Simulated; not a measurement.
```
La Ge Pt
1.0
     4.27944    0.00000    0.00000
     0.00000    4.27944    0.00000
     0.00000    0.00000   15.08266
La Ge Pt
4 4 4
Direct
  0.50000 0.00000 0.24988
  0.00000 0.50000 0.74988
  0.00000 0.00000 0.49988
  0.50000 0.50000 0.99988
  0.00000 0.50000 0.16914
  0.50000 0.00000 0.66914
  0.50000 0.50000 0.41914
  0.00000 0.00000 0.91914
  0.00000 0.50000 0.33497
  0.50000 0.00000 0.83497
  0.00000 0.00000 0.08497
  0.50000 0.50000 0.58497
```

Space group I4_1md. Spin-orbit coupling, left out here, splits and shifts the levels of such heavy elements, by tenths of an eV up to several eV. The cell comes from a database of computed structures, not from a measurement.

Method: DFT PBE, scalar-relativistic, plane waves, PAW.

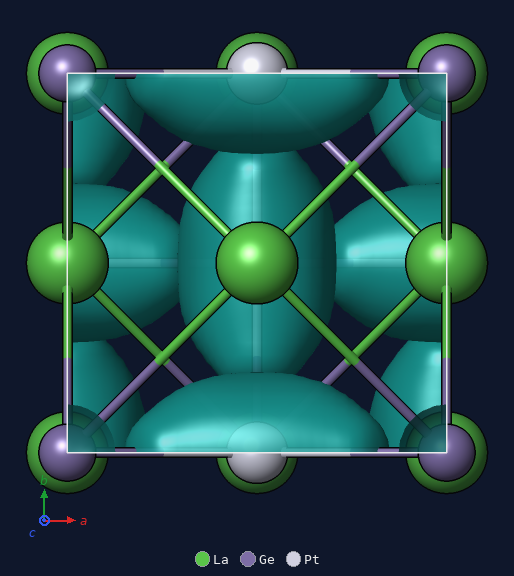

LaGePt. Density of the Kohn–Sham states from −5.2 to −3.5 eV about the Fermi level (the lower third of the occupied valence band), scaled to one electron a cell: teal surface at 0.015 1/Å³, in the conventional cell seen along the c axis.

In a PAW calculation such maps are meaningful between the atoms, not at the nuclei.

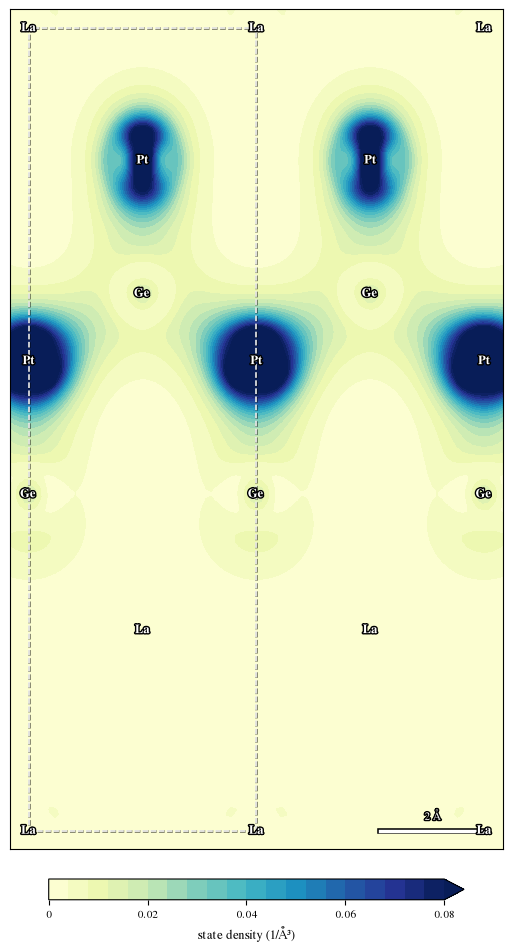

Second picture: a map on the (010) plane of the conventional cell.

Describe these states.

Projected on a minimal set of atomic orbitals (Löwdin), they are Pt 5d (60 %), Ge 4p (20 %) and La 5d (10 %). In space (atomic cells sized by Bader volumes) the density divides as Pt about 65 %, Ge about 25 % and La about 10 %.

The run took 49 s on 2 threads of Arm Neoverse V2, on a shared host, peak memory 0.78 GiB.
